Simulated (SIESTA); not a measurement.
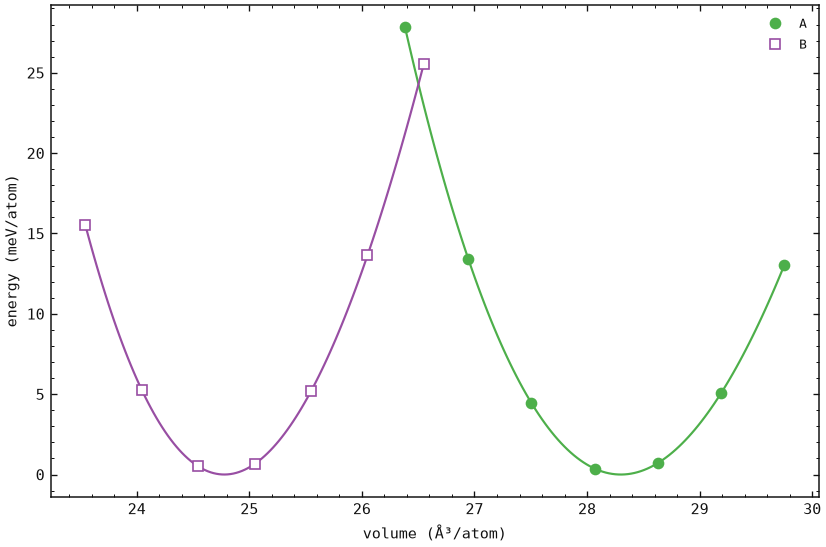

The figure compares two calculations of the energy against volume, each curve from its own zero. The first is for HgSe, space group F-43m (No. 216).

The cell holds 2 atoms.

Method: DFT in numerical atomic orbitals with pseudopotentials, no spin polarisation; energies at scaled volumes of the given cell, shape and fractions fixed, counted from the fit's minimum, third-order Birch-Murnaghan fit (SIESTA 5.4.2). Level: LDA.

```json
{"setting": "k mesh", "value": "8×8×8"}
{"setting": "occupations", "value": "Fermi–Dirac"}
{"setting": "smearing width", "value": "0.05 eV"}
{"setting": "potentials", "value": "PseudoDojo 0.4 standard, converted to PSML, two zetas on semicore shells"}
{"setting": "program settings", "value": "basis DZP, mesh cutoff 800 Ry"}
```

In the second, Se is replaced by S on all its sites, which gives HgS in the same structure.

Which of A and B is the second calculation, and what did the change do?

Answer. B. The equilibrium volume falls from 28.30 to 24.78 Å³/atom (−12 %) and the bulk modulus rises from 61.0 to 73.5 GPa (+20 %).

For both, limits of the calculation: mulliken charges of long orbitals; short basis over semicore shells; spin-orbit coupling left out, heavy elements; valence orbitals made in semicore potential.

V0 and the bulk modulus come from third-order Birch–Murnaghan fits.

Time and hardware: two timed runs behind this (LDA equation of state; inputs of 2 atoms) needed 2.2 min of wall time each, on one thread of Arm Neoverse V1 or Intel Xeon 6975P-C (Granite Rapids). The hosts were shared with other jobs.
